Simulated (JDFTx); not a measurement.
# Geometry relaxation, with input and output: MgTe (part 1 of 2)

MgTe (P6₃mc, 4 atoms in the cell), computed with Kohn-Sham DFT of a periodic cell, LDA, PseudoDojo-SR-LDA-0.4.1-standard, no spin polarisation (JDFTx 1.7.0 (patched build)).

The structure derives from an entry of the Crystallography Open Database.

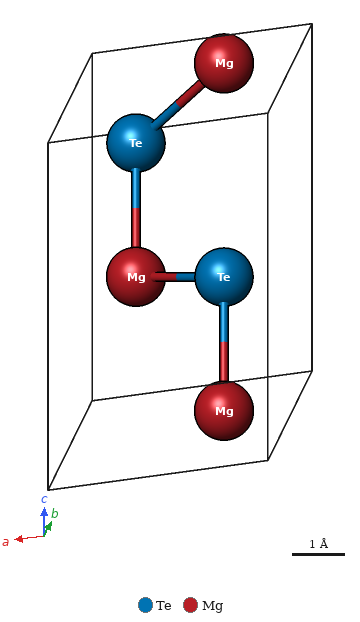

Fig. 1: The starting structure (ball-and-stick view of the cell of the calculation, seen at an oblique angle). An atom can appear more than once, as a periodic image. Near neighbours in the periodic cell (some may lie outside the picture): Te has 4 Mg at 2.74 to 2.82 Å; Mg has 4 Te at 2.74 to 2.82 Å.

Input file
```
lattice \
    4.5200000000    -2.2600000000     0.0000000000 \
    0.0000000000     3.9144348251     0.0000000000 \
    0.0000000000     0.0000000000     7.3300000000
latt-scale 1.889726124626 1.889726124626 1.889726124626
coords-type Lattice
ion Te     0.6666666667     0.3333333333     0.8850000000 1
ion Te     0.3333333333     0.6666666667     0.3850000000 1
ion Mg     0.6666666667     0.3333333333     0.5000000000 1
ion Mg     0.3333333333     0.6666666667     0.0000000000 1

ion-species pseudo/Te.upf
ion-species pseudo/Mg.upf
elec-cutoff 42 336
elec-ex-corr lda-PW
kpoint-folding 4 4 2
elec-smearing Fermi 0.0018374661
elec-n-bands 34
electronic-SCF nIterations 100 energyDiffThreshold 1e-09
electronic-minimize nIterations 30 energyDiffThreshold 1e-7
forces-output-coords Cartesian
lattice-minimize nIterations 40 energyDiffThreshold 1e-6

dump-name run.$VAR
dump End Ecomponents EigStats BandEigs Kpoints Forces Stress
```

Run on 1 thread of Intel Xeon (Sapphire Rapids), 16 GiB of memory available, shared host.

Launched with:
```bash
jdftx -c 1 -i MgTe.in -o MgTe.out
```

What the program printed
```
*************** JDFTx 1.7.0 (patched build) ***************

Input parsed successfully to the following command list (including defaults):
[... the input with its defaults ...]

---------- Setting up symmetries ----------

Found 24 point-group symmetries of the bravais lattice
Found 12 space-group symmetries with basis
Applied RMS atom displacement 4.93147e-10 bohrs to make symmetries exact.

---------- Initializing the Grid ----------
R =
[      8.54156     -4.27078            0  ]
[            0      7.39721            0  ]
[            0            0      13.8517  ]
unit cell volume = 875.202
G =
[   0.735601     0.4247         -0  ]
[          0   0.849399          0  ]
[          0         -0   0.453604  ]
Minimum fftbox size, Smin = [  72  72  116  ]
Chosen fftbox size, S = [  72  72  120  ]

---------- Initializing tighter grid for wavefunction operations ----------
R =
[      8.54156     -4.27078            0  ]
[            0      7.39721            0  ]
[            0            0      13.8517  ]
unit cell volume = 875.202
G =
[   0.735601     0.4247         -0  ]
[          0   0.849399          0  ]
[          0         -0   0.453604  ]
Minimum fftbox size, Smin = [  52  52  84  ]
Chosen fftbox size, S = [  54  54  84  ]

---------- Exchange Correlation functional ----------
Initalized Slater LDA exchange.
Initalized Perdew-Wang LDA correlation.

---------- Setting up pseudopotentials ----------
Width of ionic core gaussian charges (only for fluid interactions / plotting) set to 0

Reading pseudopotential file 'pseudo/Te.upf':
  'Te' pseudopotential, 'SLA  PW   NOGX NOGC' functional
  Generated using ONCVPSP code by D. R. Hamann
  16 valence electrons, 3 orbitals, 6 projectors, 1001 radial grid points, with lMax = 2
    4D    l: 2   occupation: 10.0   eigenvalue: -1.532468
    5S    l: 0   occupation:  2.0   eigenvalue: -0.564382
    5P    l: 1   occupation:  4.0   eigenvalue: -0.224579
  Core radius for overlap checks: 2.04 bohrs.

Reading pseudopotential file 'pseudo/Mg.upf':
  'Mg' pseudopotential, 'SLA  PW   NOGX NOGC' functional
  Generated using ONCVPSP code by D. R. Hamann
  10 valence electrons, 3 orbitals, 4 projectors, 1001 radial grid points, with lMax = 1
    2S    l: 0   occupation:  2.0   eigenvalue: -2.914109
    2P    l: 1   occupation:  6.0   eigenvalue: -1.717148
    3S    l: 0   occupation:  2.0   eigenvalue: -0.175731
  Core radius for overlap checks: 1.50 bohrs.

Initialized 2 species with 4 total atoms.

Folded 1 k-points by 4x4x2 to 32 k-points.

---------- Setting up k-points, bands, fillings ----------
Reduced to 8 k-points under symmetry.
Computing the number of bands and number of electrons
Calculating initial fillings.
nElectrons:  52.000000   nBands: 34   nStates: 8

----- Setting up reduced wavefunction bases (one per k-point) -----
average nbasis = 11376.469 , ideal nbasis = 11378.264

---------- Setting up ewald sum ----------
Optimum gaussian width for ewald sums = 3.028792 bohr.
Real space sum over 1089 unit cells with max indices [  5  5  4  ]
Reciprocal space sum over 2873 terms with max indices [  6  6  8  ]

---------- Allocating electronic variables ----------
Initializing wave functions:  linear combination of atomic orbitals
Note: number of bands (34) exceeds available atomic orbitals (28)
Te pseudo-atom occupations:   s ( 2 )  p ( 4 )  d ( 10 )
Mg pseudo-atom occupations:   s ( 2 2 )  p ( 6 )
	FillingsUpdate:  mu: +0.255686522  nElectrons: 52.000000
LCAOMinimize: Iter:   0  F: -305.4203041991197551  |grad|_K:  2.889e-03  alpha:  1.000e+00
	FillingsUpdate:  mu: +0.241825397  nElectrons: 52.000000
LCAOMinimize: Iter:   1  F: -305.4496551328551845  |grad|_K:  5.003e-05  alpha:  7.405e-01  linmin:  1.655e-01  cgtest: -8.771e-01
	FillingsUpdate:  mu: +0.241832474  nElectrons: 52.000000
[... 5 lines of inner loops ...]
	FillingsUpdate:  mu: +0.242045719  nElectrons: 52.000000
LCAOMinimize: Iter:   5  F: -305.4496640304915331  |grad|_K:  2.721e-09  alpha:  8.233e-01  linmin: -4.195e-02  cgtest:  6.139e-01
LCAOMinimize: Encountered beta<0, resetting CG.
LCAOMinimize: Converged (|Delta F|<1.000000e-06 for 2 iters).

--------- Lattice Minimization ---------

-------- Electronic minimization -----------
Will mix electronic density at each iteration.
	FillingsUpdate:  mu: +0.242045719  nElectrons: 52.000000
	FillingsUpdate:  mu: +0.230883164  nElectrons: 52.000000
SCF: Cycle:  0   F: -305.562555560982389   dF: -1.129e-01   |Residual|: 1.554e-01   |deigs|: 9.254e-02
	FillingsUpdate:  mu: +0.220627330  nElectrons: 52.000000
SCF: Cycle:  1   F: -305.601627328082145   dF: -3.907e-02   |Residual|: 6.363e-02   |deigs|: 3.458e-02
	FillingsUpdate:  mu: +0.214385183  nElectrons: 52.000000
SCF: Cycle:  2   F: -305.609686572833255   dF: -8.059e-03   |Residual|: 1.320e-02   |deigs|: 2.209e-02
	FillingsUpdate:  mu: +0.215309668  nElectrons: 52.000000
SCF: Cycle:  3   F: -305.609742895451802   dF: -5.632e-05   |Residual|: 2.995e-03   |deigs|: 2.719e-03
	FillingsUpdate:  mu: +0.215182711  nElectrons: 52.000000
SCF: Cycle:  4   F: -305.609752877407402   dF: -9.982e-06   |Residual|: 1.343e-03   |deigs|: 8.707e-04
	FillingsUpdate:  mu: +0.215357699  nElectrons: 52.000000
SCF: Cycle:  5   F: -305.609754181214385   dF: -1.304e-06   |Residual|: 4.096e-04   |deigs|: 5.174e-04
	FillingsUpdate:  mu: +0.215352417  nElectrons: 52.000000
SCF: Cycle:  6   F: -305.609754362843432   dF: -1.816e-07   |Residual|: 2.058e-04   |deigs|: 3.476e-05
	FillingsUpdate:  mu: +0.215378934  nElectrons: 52.000000
SCF: Cycle:  7   F: -305.609754406844218   dF: -4.400e-08   |Residual|: 8.050e-05   |deigs|: 2.752e-05
	FillingsUpdate:  mu: +0.215373286  nElectrons: 52.000000
SCF: Cycle:  8   F: -305.609754419216358   dF: -1.237e-08   |Residual|: 4.596e-05   |deigs|: 1.998e-05
	FillingsUpdate:  mu: +0.215378468  nElectrons: 52.000000
SCF: Cycle:  9   F: -305.609754424851701   dF: -5.635e-09   |Residual|: 1.571e-05   |deigs|: 1.310e-05
	FillingsUpdate:  mu: +0.215377884  nElectrons: 52.000000
SCF: Cycle: 10   F: -305.609754426321786   dF: -1.470e-09   |Residual|: 5.900e-06   |deigs|: 4.023e-06
	FillingsUpdate:  mu: +0.215377720  nElectrons: 52.000000
SCF: Cycle: 11   F: -305.609754426840539   dF: -5.188e-10   |Residual|: 4.368e-06   |deigs|: 2.888e-06
	FillingsUpdate:  mu: +0.215377843  nElectrons: 52.000000
SCF: Cycle: 12   F: -305.609754427047619   dF: -2.071e-10   |Residual|: 1.488e-06   |deigs|: 1.736e-06
SCF: Converged (|Delta E|<1.000000e-09 for 2 iters).

Setting wave functions to eigenvectors of Hamiltonian
# Lattice vectors:
R =
[      8.54156     -4.27078            0  ]
[            0      7.39721            0  ]
[            0            0      13.8517  ]
unit cell volume = 875.202

# Strain tensor in Cartesian coordinates:
[            0            0            0  ]
[            0            0            0  ]
[            0            0            0  ]

# Stress tensor in Cartesian coordinates [Eh/a0^3]:
[ -1.47758e-05            0            0  ]
[            0 -1.47758e-05            0  ]
[            0            0   3.2941e-05  ]

# Ionic positions in lattice coordinates:
ion Te   0.666666666666667   0.333333333333333   0.885000000000000 1
ion Te   0.333333333333333   0.666666666666667   0.385000000000000 1
ion Mg   0.666666666666667   0.333333333333333   0.500000000000000 1
ion Mg   0.333333333333333   0.666666666666667   0.000000000000000 1

# Forces in Cartesian coordinates:
force Te   0.000000000000000   0.000000000000000  -0.004298358446039 1
force Te  -0.000000000000000  -0.000000000000000  -0.004298358446039 1
force Mg   0.000000000000000   0.000000000000000   0.004296825898378 1
force Mg   0.000000000000000   0.000000000000000   0.004296825898378 1

# Energy components:
   Eewald =     -156.4751617889572231
       EH =      109.3210791750483679
     Eloc =     -303.9885386534125473
      Enl =      -93.9058778209838323
      Exc =      -63.9399435437834427
 Exc_core =       22.3364504114472098
       KE =      181.0422377935943814
-------------------------------------
     Etot =     -305.6097544270470507
       TS =        0.0000000000005647
-------------------------------------
        F =     -305.6097544270476192

LatticeMinimize: Iter:   0  F: -305.609754427047619  |grad|_K:  9.307e-03

#--- Lowdin population analysis ---
# oxidation-state Te -1.149 -1.149
# oxidation-state Mg +1.306 +1.306

-------- Electronic minimization -----------
Will mix electronic density at each iteration.
	FillingsUpdate:  mu: +0.215377843  nElectrons: 52.000000
	FillingsUpdate:  mu: +0.215280634  nElectrons: 52.000000
SCF: Cycle:  0   F: -305.609837028447146   dF: -2.020e-05   |Residual|: 4.833e-04   |deigs|: 1.073e-05
	FillingsUpdate:  mu: +0.215292877  nElectrons: 52.000000
SCF: Cycle:  1   F: -305.609837326222362   dF: -2.978e-07   |Residual|: 2.442e-04   |deigs|: 9.764e-06
	FillingsUpdate:  mu: +0.215307107  nElectrons: 52.000000
SCF: Cycle:  2   F: -305.609837407380155   dF: -8.116e-08   |Residual|: 5.794e-05   |deigs|: 9.603e-06
	FillingsUpdate:  mu: +0.215308022  nElectrons: 52.000000
SCF: Cycle:  3   F: -305.609837417269603   dF: -9.889e-09   |Residual|: 2.105e-05   |deigs|: 9.270e-07
	FillingsUpdate:  mu: +0.215308770  nElectrons: 52.000000
SCF: Cycle:  4   F: -305.609837419708128   dF: -2.439e-09   |Residual|: 1.051e-05   |deigs|: 6.034e-07
	FillingsUpdate:  mu: +0.215308681  nElectrons: 52.000000
SCF: Cycle:  5   F: -305.609837420382519   dF: -6.744e-10   |Residual|: 3.119e-06   |deigs|: 3.321e-07
	FillingsUpdate:  mu: +0.215308724  nElectrons: 52.000000
SCF: Cycle:  6   F: -305.609837420575445   dF: -1.929e-10   |Residual|: 1.185e-06   |deigs|: 2.530e-07
SCF: Converged (|Delta E|<1.000000e-09 for 2 iters).

Setting wave functions to eigenvectors of Hamiltonian
LatticeMinimize: 	Wolfe criterion not satisfied: alpha: 1  (E-E0)/|gdotd0|: -0.958169  gdotd/gdotd0: 0.916178 (taking cubic step)

-------- Electronic minimization -----------
Will mix electronic density at each iteration.
	FillingsUpdate:  mu: +0.215308724  nElectrons: 52.000000
	FillingsUpdate:  mu: +0.215122565  nElectrons: 52.000000
SCF: Cycle:  0   F: -305.609979914051735   dF: -8.110e-05   |Residual|: 9.692e-04   |deigs|: 3.832e-05
	FillingsUpdate:  mu: +0.215146788  nElectrons: 52.000000
SCF: Cycle:  1   F: -305.609980940231594   dF: -1.026e-06   |Residual|: 4.946e-04   |deigs|: 1.827e-05
	FillingsUpdate:  mu: +0.215173823  nElectrons: 52.000000
SCF: Cycle:  2   F: -305.609981261343592   dF: -3.211e-07   |Residual|: 1.203e-04   |deigs|: 1.965e-05
	FillingsUpdate:  mu: +0.215174802  nElectrons: 52.000000
SCF: Cycle:  3   F: -305.609981297742308   dF: -3.640e-08   |Residual|: 4.785e-05   |deigs|: 9.112e-07
	FillingsUpdate:  mu: +0.215176576  nElectrons: 52.000000
SCF: Cycle:  4   F: -305.609981307434794   dF: -9.692e-09   |Residual|: 2.281e-05   |deigs|: 1.281e-06
	FillingsUpdate:  mu: +0.215176387  nElectrons: 52.000000
SCF: Cycle:  5   F: -305.609981309967111   dF: -2.532e-09   |Residual|: 6.447e-06   |deigs|: 3.949e-07
	FillingsUpdate:  mu: +0.215176571  nElectrons: 52.000000
SCF: Cycle:  6   F: -305.609981310657076   dF: -6.900e-10   |Residual|: 2.029e-06   |deigs|: 2.354e-07
	FillingsUpdate:  mu: +0.215176518  nElectrons: 52.000000
SCF: Cycle:  7   F: -305.609981310868136   dF: -2.111e-10   |Residual|: 1.105e-06   |deigs|: 8.555e-08
SCF: Converged (|Delta E|<1.000000e-09 for 2 iters).

Setting wave functions to eigenvectors of Hamiltonian
# Lattice vectors:
R =
[      8.54518     -4.27259            0  ]
[            0      7.40035            0  ]
[            0            0      13.8386  ]
unit cell volume = 875.116

# Strain tensor in Cartesian coordinates:
[  0.000424048            0            0  ]
[            0  0.000424048            0  ]
[            0            0 -0.000945081  ]

# Stress tensor in Cartesian coordinates [Eh/a0^3]:
[ -9.97941e-06            0            0  ]
[            0 -9.97941e-06            0  ]
[            0            0  2.47368e-05  ]

# Ionic positions in lattice coordinates:
ion Te   0.666666666666667   0.333333333333333   0.884069031769148 1
ion Te   0.333333333333333   0.666666666666667   0.384069031769148 1
ion Mg   0.666666666666667   0.333333333333333   0.500930968230852 1
ion Mg   0.333333333333333   0.666666666666667   0.000930968230852 1

# Forces in Cartesian coordinates:
force Te  -0.000000000000000   0.000000000000000  -0.003206885124518 1
force Te  -0.000000000000000  -0.000000000000000  -0.003206885124518 1
force Mg  -0.000000000000000  -0.000000000000000   0.003209112789309 1
force Mg   0.000000000000000  -0.000000000000000   0.003209112789309 1

# Energy components:
   Eewald =     -156.4907280333644337
       EH =      109.3086227432994662
     Eloc =     -303.9603827060844878
      Enl =      -93.9061092633387346
      Exc =      -63.9398486297757884
 Exc_core =       22.3364504009883760
       KE =      181.0420141774079639
-------------------------------------
     Etot =     -305.6099813108676244
       TS =        0.0000000000004959
-------------------------------------
        F =     -305.6099813108681360

LatticeMinimize: Iter:   1  F: -305.609981310868136  |grad|_K:  6.925e-03  alpha:  3.000e+00  linmin: -2.910e-01

#--- Lowdin population analysis ---
# oxidation-state Te -1.149 -1.149
# oxidation-state Mg +1.305 +1.305
```
